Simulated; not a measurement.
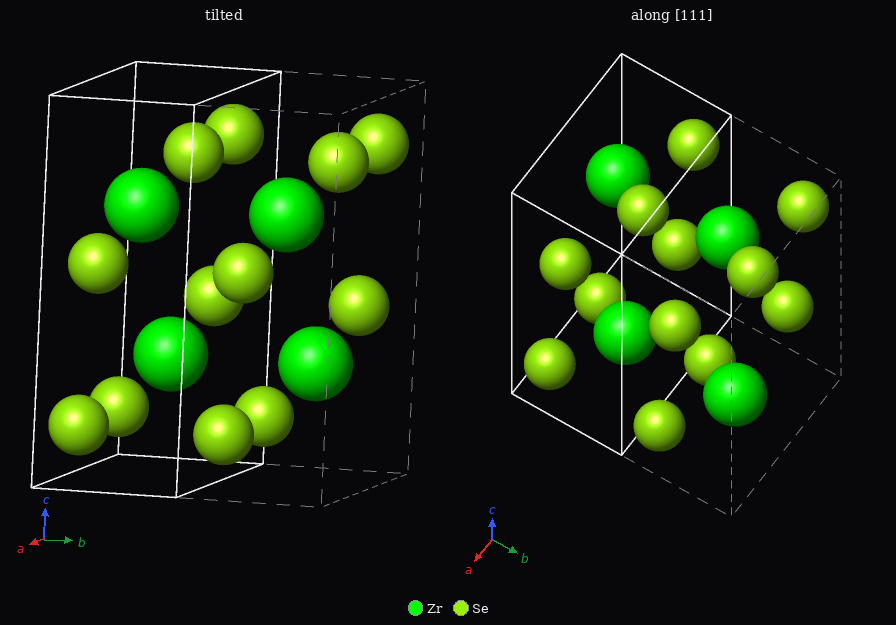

The image is a spheres-only drawing of a crystal, viewed slightly off an axis and along [111]. The conventional unit cell (solid box) is repeated to 1×2×1 cells. Cell: a = 5.257 Å, b = 3.661 Å, c = 9.177 Å, α = 90.00°, β = 96.86°, γ = 90.00°.

Caption:

- Chemical formula ZrSe$_{3}$.
- Space group P2_1/m (No. 11), lattice primitive monoclinic.
- Counting shared atoms by their share gives 2 Zr, 6 Se, or 8 atoms.

Its origin is a structure based on an entry of the Crystallography Open Database. It was relaxed with DFT PBEsol, scalar-relativistic, plane waves, PAW under a constraint or pressure on the cell, so some stress remains.

Timing: the PBEsol fixed-volume relaxation behind this was stopped at its time limit after 4.7 min of wall time on 2 threads of Arm Neoverse V2. Shared host; development build.
